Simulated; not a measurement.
Consider this structure.

```
As
1.0
     3.73427    0.00000    0.00000
    -1.86713    3.23397    0.00000
     0.00000    0.00000   10.38712
As
6
Direct
  0.33333 0.66667 0.89421
  0.00000 0.00000 0.77246
  0.00000 0.00000 0.22754
  0.66667 0.33333 0.10579
  0.66667 0.33333 0.56087
  0.33333 0.66667 0.43913
```

### What does this file describe?

The element is arsenic. The symmetry is that of R-3m (No. 166), on a rhombohedral (trigonal R) lattice. The structure is of the kind named α-arsenic (A7) type. The cell holds six atoms. Each As atom has three As in a trigonal pyramidal arrangement at 2.50 Å around it. The contacts within bonding distance build As layers parallel to (001).

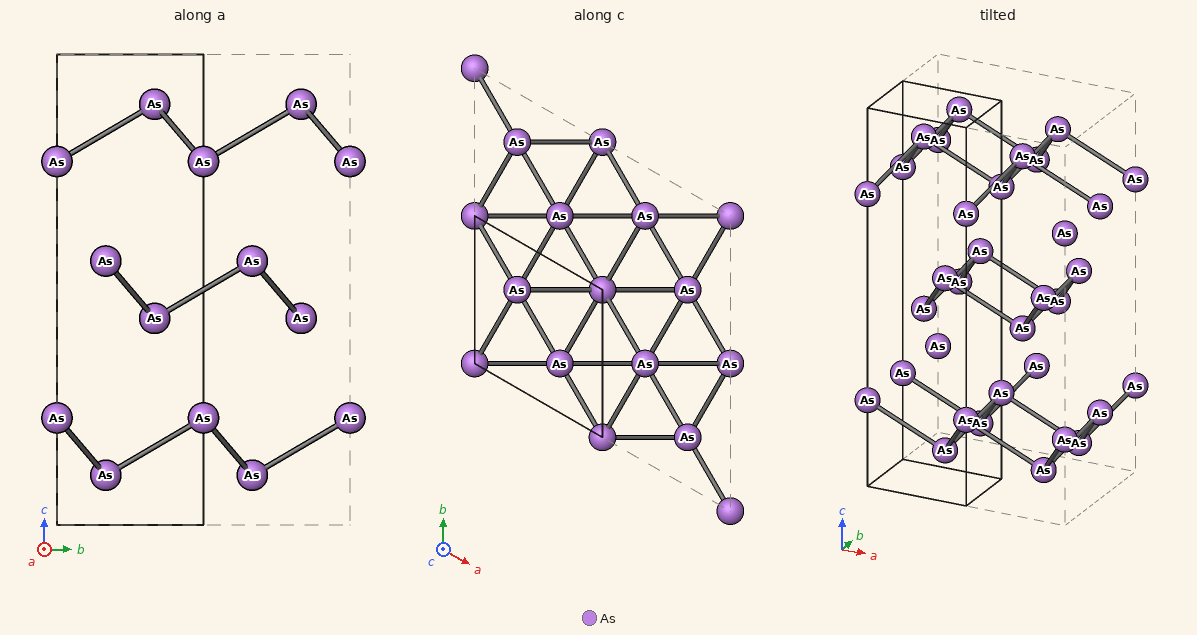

View along the a axis, along the c axis and slightly off an axis, drawn as a ball-and-stick model. The solid frame is a single conventional unit cell within a 2×2×1 block.

Starting structure: a measured structure from the Crystallography Open Database. The cell was then strained or its atoms displaced on purpose. An electronic-structure calculation with the program was run on it.

At this level of theory the cell isn't at rest (compressed, at 5 GPa), so its distances can differ from those at equilibrium, the more so the softer the solid.

Time and hardware: the run behind this (2 atoms in its input) took 55 s of wall time on one thread (processor not recorded). Launch command: `dft run input.yaml --threads 1 --pin off --max-ram 2048MiB --backend cpu --events-out ev --progress --plain --runs-dir out`. The program was a development build.
